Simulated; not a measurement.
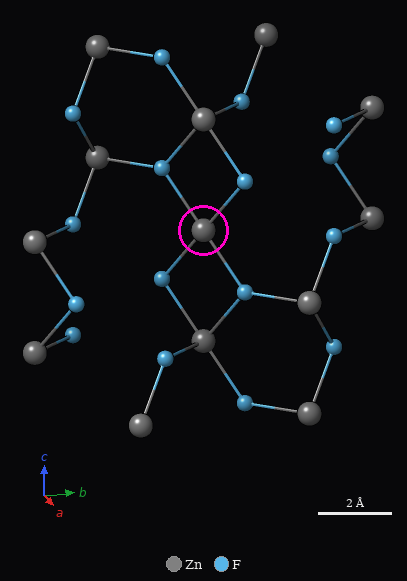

Perfect ZnF₂. Style: ball-and-stick. Shown: the atoms within 6.0 Å of one point, in a slice 3.4 Å thick across the line of sight, slightly off an axis.

Method: DFT PBE, scalar-relativistic, plane waves, PAW. (plane-wave cutoff 420 eV; k-point mesh 2 × 2 × 2; occupations gaussian; smearing width 0.01 eV; mesh shifted by (0.5, 0.5, 0.5); no spin polarisation) The cell is small and the k-mesh coarse, so the numbers are rough. A uniform background neutralises the charged cell. The axes drawn are those of the host's conventional cell.

A zinc atom is replaced by gallium at the ringed place, in charge state −1. The supercell has 48 sites, and the atoms are relaxed at the host's cell.

**Predict the relaxed surroundings of the defect.**

In the host the Zn atom has 6 F at 2.07 Å; the Ga atom ends with 6 F at 2.27 to 2.33 Å. Of the host's atoms, a fluorine atom moves furthest from its site, by 0.27 Å.

The relaxed defect, seen from the same direction:

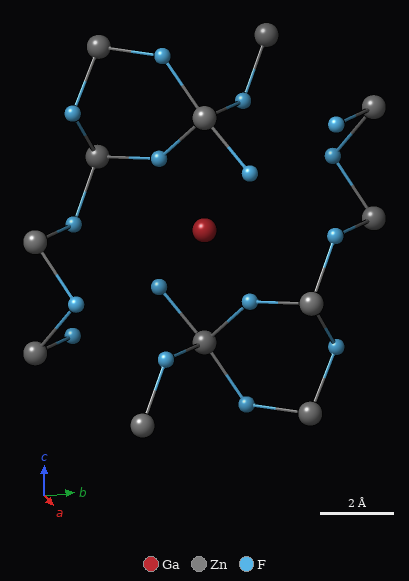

Wall times with 48 atoms in the input, where recorded: PBE single point, 8.9 s; PBE relaxation, 1.7 min. They ran on 4 threads of Arm Neoverse V2. This isn't a like-for-like benchmark. The machines were shared, and the program was a development build.
